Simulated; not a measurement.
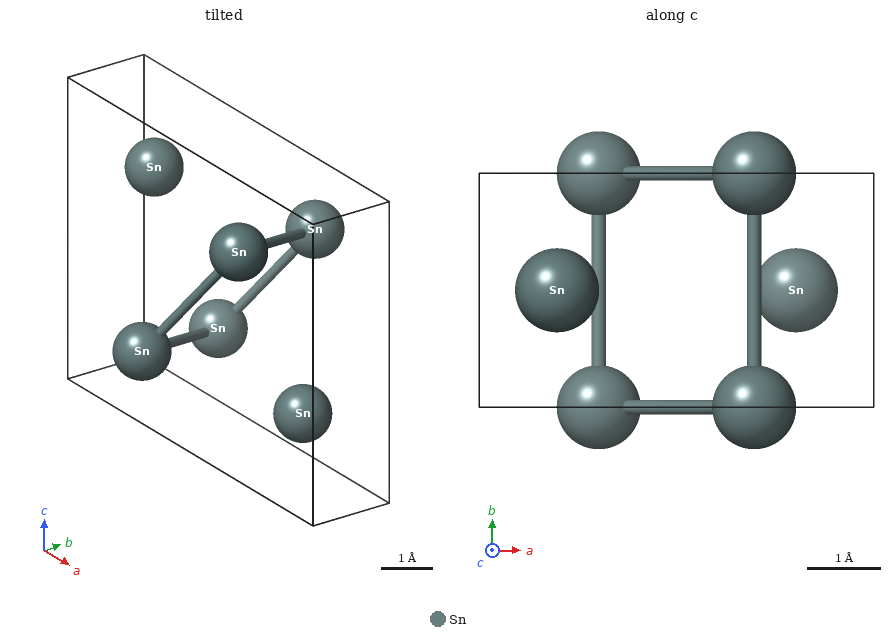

This ball-and-stick model is shown slightly off an axis and along the c axis. The conventional unit cell is outlined; an atom on or near a face, edge or corner is repeated at each equivalent position.

Sn, space group C2/m (No. 12), a = 6.01 Å, b = 3.23 Å, c = 6.01 Å, α = 90.00°, β = 114.90°, γ = 90.00°.

Setup: DFT PBEsol, scalar-relativistic, plane waves, PAW; an energy cutoff of 420 eV, k-points about 0.10 Å⁻¹ apart, Gaussian smearing of 0.15 eV, no spin polarisation.

Question: Metal or not?

Answer: No gap: in this calculation bands cross the Fermi level.

Question: What pressure does the calculation give for this cell?

Answer: The computed pressure is 1.1 GPa (compressed: it would expand). The stress isn't hydrostatic: its largest component is 2.4 GPa in size.

It goes back to a structure as deposited in the Crystallography Open Database. The cell was then strained or its atoms displaced on purpose. It went into a calculation with the program.

The PBEsol single point behind this (2 atoms in its input) took 96 s of wall time on 2 threads of Intel Xeon at 2.7 GHz, with a peak memory of 2.1 GiB. The host was shared, and the program was a development build.
